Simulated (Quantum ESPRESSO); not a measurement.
Electronic-structure run, with input and output: Ba (part 1 of 2)

- system: Ba (Im-3m, 1 atom in the cell)
- method: Kohn-Sham DFT of a periodic cell, RPBE, SG15 PBE 1.2, no spin polarisation (Quantum ESPRESSO 7.5)

The structure derives from an entry of the Crystallography Open Database.

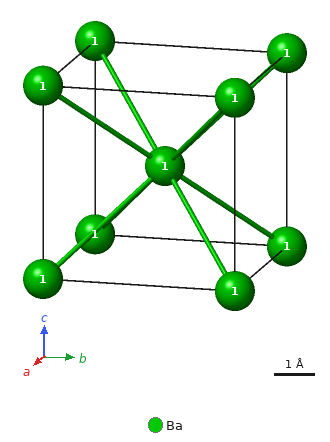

The structure as given in the input (ball-and-stick view of the cell 2 times as large as that of the calculation, set on its symmetry axes, seen slightly off an axis; atoms are numbered from 1 in the order of the input). An atom can appear more than once, as a periodic image. Near neighbours in the periodic cell (some may lie outside the picture): Ba has 8 Ba at 4.34 Å.

**Input**
```
&CONTROL
  calculation = 'scf'
  prefix = 'pwscf'
  outdir = './tmp'
  pseudo_dir = './pseudo'
  tprnfor = .true.
  tstress = .true.
  disk_io = 'low'
/
&SYSTEM
  ibrav = 0
  A = 4.34138535
  nat = 1
  ntyp = 1
  ecutwfc = 44
  nbnd = 10
  input_dft = 'rpbe'
  occupations = 'smearing'
  smearing = 'fd'
  degauss = 0.00367493
/
&ELECTRONS
  conv_thr = 2d-10
  electron_maxstep = 120
  mixing_beta = 0.5
/
ATOMIC_SPECIES
Ba   137.3270 Ba_ONCV_PBE-1.2.upf
CELL_PARAMETERS alat
  -0.5773502691    0.5773502691    0.5773502691
   0.5773502691   -0.5773502691    0.5773502691
   0.5773502691    0.5773502691   -0.5773502691
ATOMIC_POSITIONS alat
Ba     0.0000000000    0.0000000000    0.0000000000
K_POINTS automatic
8 8 8 0 0 0
```

**File pp_density.in**
```
&INPUTPP
  prefix = 'pwscf'
  outdir = './tmp'
  filplot = 'density.dat'
  plot_num = 0
/
&PLOT
  nfile = 1
  filepp(1) = 'density.dat'
  iflag = 3
  output_format = 6
  fileout = 'density.cube'
/
```

**File pp_potential.in**
```
&INPUTPP
  prefix = 'pwscf'
  outdir = './tmp'
  filplot = 'potential.dat'
  plot_num = 11
/
&PLOT
  nfile = 1
  filepp(1) = 'potential.dat'
  iflag = 3
  output_format = 6
  fileout = 'potential.cube'
/
```

**File pp_elf.in**
```
&INPUTPP
  prefix = 'pwscf'
  outdir = './tmp'
  filplot = 'elf.dat'
  plot_num = 8
/
&PLOT
  nfile = 1
  filepp(1) = 'elf.dat'
  iflag = 3
  output_format = 6
  fileout = 'elf.cube'
/
```

**File bands.in**
```
&CONTROL
  calculation = 'bands'
  prefix = 'pwscf'
  outdir = './tmp'
  pseudo_dir = './pseudo'
  disk_io = 'low'
  verbosity = 'high'
/
&SYSTEM
  ibrav = 0
  A = 4.34138535
  nat = 1
  ntyp = 1
  ecutwfc = 44
  nbnd = 10
  input_dft = 'rpbe'
  occupations = 'smearing'
  smearing = 'fd'
  degauss = 0.00367493
/
&ELECTRONS
  conv_thr = 1d-08
  electron_maxstep = 120
  mixing_beta = 0.5
  diago_full_acc = .true.
  startingwfc = 'random'
/
ATOMIC_SPECIES
Ba   137.3270 Ba_ONCV_PBE-1.2.upf
CELL_PARAMETERS alat
  -0.5773502691    0.5773502691    0.5773502691
   0.5773502691   -0.5773502691    0.5773502691
   0.5773502691    0.5773502691   -0.5773502691
ATOMIC_POSITIONS alat
Ba     0.0000000000    0.0000000000    0.0000000000
K_POINTS crystal
60
 0.0000000000  0.0000000000  0.0000000000 1
 0.0416666667 -0.0416666667  0.0416666667 1
 0.0833333333 -0.0833333333  0.0833333333 1
 0.1250000000 -0.1250000000  0.1250000000 1
 0.1666666667 -0.1666666667  0.1666666667 1
 0.2083333333 -0.2083333333  0.2083333333 1
 0.2500000000 -0.2500000000  0.2500000000 1
 0.2916666667 -0.2916666667  0.2916666667 1
 0.3333333333 -0.3333333333  0.3333333333 1
 0.3750000000 -0.3750000000  0.3750000000 1
 0.4166666667 -0.4166666667  0.4166666667 1
 0.4583333333 -0.4583333333  0.4583333333 1
 0.5000000000 -0.5000000000  0.5000000000 1
 0.4375000000 -0.4375000000  0.5000000000 1
 0.3750000000 -0.3750000000  0.5000000000 1
 0.3125000000 -0.3125000000  0.5000000000 1
 0.2500000000 -0.2500000000  0.5000000000 1
 0.1875000000 -0.1875000000  0.5000000000 1
 0.1250000000 -0.1250000000  0.5000000000 1
 0.0625000000 -0.0625000000  0.5000000000 1
 0.0000000000  0.0000000000  0.5000000000 1
 0.0000000000  0.0000000000  0.4444444444 1
 0.0000000000  0.0000000000  0.3888888889 1
 0.0000000000  0.0000000000  0.3333333333 1
 0.0000000000  0.0000000000  0.2777777778 1
 0.0000000000  0.0000000000  0.2222222222 1
 0.0000000000  0.0000000000  0.1666666667 1
 0.0000000000  0.0000000000  0.1111111111 1
 0.0000000000  0.0000000000  0.0555555556 1
 0.0000000000  0.0000000000  0.0000000000 1
 0.0227272727  0.0227272727  0.0227272727 1
 0.0454545455  0.0454545455  0.0454545455 1
 0.0681818182  0.0681818182  0.0681818182 1
 0.0909090909  0.0909090909  0.0909090909 1
 0.1136363636  0.1136363636  0.1136363636 1
 0.1363636364  0.1363636364  0.1363636364 1
 0.1590909091  0.1590909091  0.1590909091 1
 0.1818181818  0.1818181818  0.1818181818 1
 0.2045454545  0.2045454545  0.2045454545 1
 0.2272727273  0.2272727273  0.2272727273 1
 0.2500000000  0.2500000000  0.2500000000 1
 0.2708333333  0.1875000000  0.2708333333 1
 0.2916666667  0.1250000000  0.2916666667 1
 0.3125000000  0.0625000000  0.3125000000 1
 0.3333333333  0.0000000000  0.3333333333 1
 0.3541666667 -0.0625000000  0.3541666667 1
 0.3750000000 -0.1250000000  0.3750000000 1
 0.3958333333 -0.1875000000  0.3958333333 1
 0.4166666667 -0.2500000000  0.4166666667 1
 0.4375000000 -0.3125000000  0.4375000000 1
 0.4583333333 -0.3750000000  0.4583333333 1
 0.4791666667 -0.4375000000  0.4791666667 1
 0.5000000000 -0.5000000000  0.5000000000 1
 0.2500000000  0.2500000000  0.2500000000 1
 0.2083333333  0.2083333333  0.2916666667 1
 0.1666666667  0.1666666667  0.3333333333 1
 0.1250000000  0.1250000000  0.3750000000 1
 0.0833333333  0.0833333333  0.4166666667 1
 0.0416666667  0.0416666667  0.4583333333 1
 0.0000000000  0.0000000000  0.5000000000 1
```

Launch command:
```bash
OMP_NUM_THREADS=1 pw.x -in pw.in > pw.out
OMP_NUM_THREADS=1 pp.x -in pp_density.in > pp_density.out
OMP_NUM_THREADS=1 pp.x -in pp_potential.in > pp_potential.out
OMP_NUM_THREADS=1 pp.x -in pp_elf.in > pp_elf.out
OMP_NUM_THREADS=1 pw.x -in bands.in > bands.out
```

**Log**
```
This program is part of the open-source Quantum ESPRESSO suite
     for quantum simulation of materials; please cite
         "P. Giannozzi et al., J. Phys.:Condens. Matter 21 395502 (2009);
         "P. Giannozzi et al., J. Phys.:Condens. Matter 29 465901 (2017);
         "P. Giannozzi et al., J. Chem. Phys. 152 154105 (2020);
          URL
     in publications or presentations arising from this work. More details at

     IMPORTANT: XC functional enforced from input :
     Exchange-correlation= RPBE
                           (   1   4  44   4   0   0   0)
     Any further DFT definition will be discarded
     Please, verify this is what you really want

     Message from routine setup:
     using ibrav=0 with symmetry is DISCOURAGED, use correct ibrav instead

     G-vector sticks info
     --------------------
     sticks:   dense  smooth     PW     G-vecs:    dense   smooth      PW
     Sum         889     889    307                16757    16757    3367

     Using Slab Decomposition

     bravais-lattice index     =            0
     lattice parameter (alat)  =       8.2040  a.u.
     unit-cell volume          =     425.0693 (a.u.)^3
     number of atoms/cell      =            1
     number of atomic types    =            1
     number of electrons       =        10.00
     number of Kohn-Sham states=           10
     kinetic-energy cutoff     =      44.0000  Ry
     charge density cutoff     =     176.0000  Ry
     scf convergence threshold =      2.0E-10
     mixing beta               =       0.5000
     number of iterations used =            8  plain     mixing
     Exchange-correlation= RPBE
                           (   1   4  44   4   0   0   0)

     celldm(1)=   8.204029  celldm(2)=   0.000000  celldm(3)=   0.000000
     celldm(4)=   0.000000  celldm(5)=   0.000000  celldm(6)=   0.000000

     crystal axes: (cart. coord. in units of alat)
               a(1) = (  -0.577350   0.577350   0.577350 )
               a(2) = (   0.577350  -0.577350   0.577350 )
               a(3) = (   0.577350   0.577350  -0.577350 )

     reciprocal axes: (cart. coord. in units 2 pi/alat)
               b(1) = (  0.000000  0.866025  0.866025 )
               b(2) = (  0.866025  0.000000  0.866025 )
               b(3) = (  0.866025  0.866025  0.000000 )

     PseudoPot. # 1 for Ba read from file:
     Ba_ONCV_PBE-1.2.upf
     Pseudo is Norm-conserving, Zval = 10.0
     Generated using ONCVPSP code by D. R. Hamann
     Using radial grid of  602 points,  8 beta functions with:
                l(1) =   0
                l(2) =   0
                l(3) =   1
                l(4) =   1
                l(5) =   2
                l(6) =   2
                l(7) =   3
                l(8) =   3

     atomic species   valence    mass     pseudopotential
     Ba               10.00   137.32700     Ba( 1.00)

     48 Sym. Ops., with inversion, found

   Cartesian axes

     site n.     atom                  positions (alat units)
         1        Ba     tau(   1) = (   0.0000000   0.0000000   0.0000000  )

     number of k points=    29  Fermi-Dirac smearing, width (Ry)=  0.0037
                       cart. coord. in units 2pi/alat
        k(    1) = (   0.0000000   0.0000000   0.0000000), wk =   0.0039062
        k(    2) = (   0.1082532   0.1082532   0.0000000), wk =   0.0468750
        k(    3) = (   0.2165064   0.2165064   0.0000000), wk =   0.0468750
        k(    4) = (   0.3247595   0.3247595   0.0000000), wk =   0.0468750
        k(    5) = (  -0.4330127  -0.4330127   0.0000000), wk =   0.0234375
        k(    6) = (   0.2165064   0.1082532   0.1082532), wk =   0.0937500
        k(    7) = (   0.3247595   0.2165064   0.1082532), wk =   0.1875000
        k(    8) = (   0.4330127   0.3247595   0.1082532), wk =   0.1875000
        k(    9) = (   0.4330127   0.2165064   0.2165064), wk =   0.0937500
        k(   10) = (   0.5412659   0.3247595   0.2165064), wk =   0.0937500
        k(   11) = (   0.2165064   0.2165064   0.2165064), wk =   0.0312500
        k(   12) = (   0.3247595   0.3247595   0.2165064), wk =   0.0937500
        k(   13) = (   0.4330127   0.4330127   0.2165064), wk =   0.0468750
        k(   14) = (   0.0000000   0.0000000   0.2165064), wk =   0.0234375
        k(   15) = (   0.4330127   0.3247595   0.3247595), wk =   0.0937500
        k(   16) = (   0.0000000  -0.1082532   0.3247595), wk =   0.0937500
        k(   17) = (  -0.0000000  -0.2165064   0.4330127), wk =   0.0937500
        k(   18) = (   0.1082532  -0.1082532   0.4330127), wk =   0.0937500
        k(   19) = (  -0.8660254  -0.3247595  -0.3247595), wk =   0.0468750
        k(   20) = (  -0.7577722  -0.2165064  -0.3247595), wk =   0.1875000
        k(   21) = (  -0.6495191  -0.2165064  -0.2165064), wk =   0.0312500
        k(   22) = (   0.4330127   0.4330127   0.4330127), wk =   0.0078125
        k(   23) = (   0.0000000   0.0000000   0.4330127), wk =   0.0234375
        k(   24) = (  -0.0000000  -0.1082532   0.5412659), wk =   0.0937500
        k(   25) = (  -0.8660254  -0.2165064  -0.2165064), wk =   0.0468750
        k(   26) = (  -0.7577722  -0.1082532  -0.2165064), wk =   0.0937500
        k(   27) = (  -0.0000000  -0.0000000   0.6495191), wk =   0.0234375
        k(   28) = (  -0.8660254  -0.1082532  -0.1082532), wk =   0.0468750
        k(   29) = (  -0.8660254  -0.8660254  -0.8660254), wk =   0.0039062

     Dense  grid:    16757 G-vectors     FFT dimensions: (  36,  36,  36)

     Initial potential from superposition of free atoms

     starting charge       9.6082, renormalised to      10.0000
     Starting wfcs are random

     Self-consistent Calculation

     iteration #  1     ecut=    44.00 Ry     beta= 0.50
     Davidson diagonalization with overlap
     ethr =  1.00E-02,  avg # of iterations =  8.0

     Threshold (ethr) on eigenvalues was too large:
     Diagonalizing with lowered threshold

     Davidson diagonalization with overlap
     ethr =  7.41E-04,  avg # of iterations =  1.6

     total energy              =     -51.48675795 Ry
     estimated scf accuracy    <       0.07197150 Ry

     iteration #  2     ecut=    44.00 Ry     beta= 0.50
     Davidson diagonalization with overlap
     ethr =  7.20E-04,  avg # of iterations =  2.0

     total energy              =     -51.49389178 Ry
     estimated scf accuracy    <       0.00538712 Ry

     iteration #  3     ecut=    44.00 Ry     beta= 0.50
     Davidson diagonalization with overlap
     ethr =  5.39E-05,  avg # of iterations =  6.4

     total energy              =     -51.49535332 Ry
     estimated scf accuracy    <       0.00033177 Ry

     iteration #  4     ecut=    44.00 Ry     beta= 0.50
     Davidson diagonalization with overlap
     ethr =  3.32E-06,  avg # of iterations =  9.2

     total energy              =     -51.49564021 Ry
     estimated scf accuracy    <       0.00000403 Ry

     iteration #  5     ecut=    44.00 Ry     beta= 0.50
     Davidson diagonalization with overlap
     ethr =  4.03E-08,  avg # of iterations =  5.2

     total energy              =     -51.49565070 Ry
     estimated scf accuracy    <       0.00000041 Ry

     iteration #  6     ecut=    44.00 Ry     beta= 0.50
     Davidson diagonalization with overlap
     ethr =  4.13E-09,  avg # of iterations =  3.8

     total energy              =     -51.49565083 Ry
     estimated scf accuracy    <          2.0E-09 Ry

     iteration #  7     ecut=    44.00 Ry     beta= 0.50
     Davidson diagonalization with overlap
     ethr =  2.01E-11,  avg # of iterations =  6.2

     total energy              =     -51.49565085 Ry
     estimated scf accuracy    <          4.8E-10 Ry

     iteration #  8     ecut=    44.00 Ry     beta= 0.50
     Davidson diagonalization with overlap
     ethr =  4.79E-12,  avg # of iterations =  2.5

     End of self-consistent calculation

          k = 0.0000 0.0000 0.0000 (  2123 PWs)   bands (ev):

   -23.0718  -8.0288  -8.0288  -8.0288   3.1621   7.7579   7.7579   7.7579
     9.1195   9.1195

          k = 0.1083 0.1083 0.0000 (  2096 PWs)   bands (ev):

   -23.0656  -8.0988  -8.0504  -8.0293   3.4461   7.5206   7.5762   8.0353
     8.7979   9.0681

          k = 0.2165 0.2165 0.0000 (  2090 PWs)   bands (ev):
```

Timing: the RPBE band structure behind this took 53 s of wall time on one thread of Arm Neoverse V1. The host was shared with other jobs, which can slow a run.
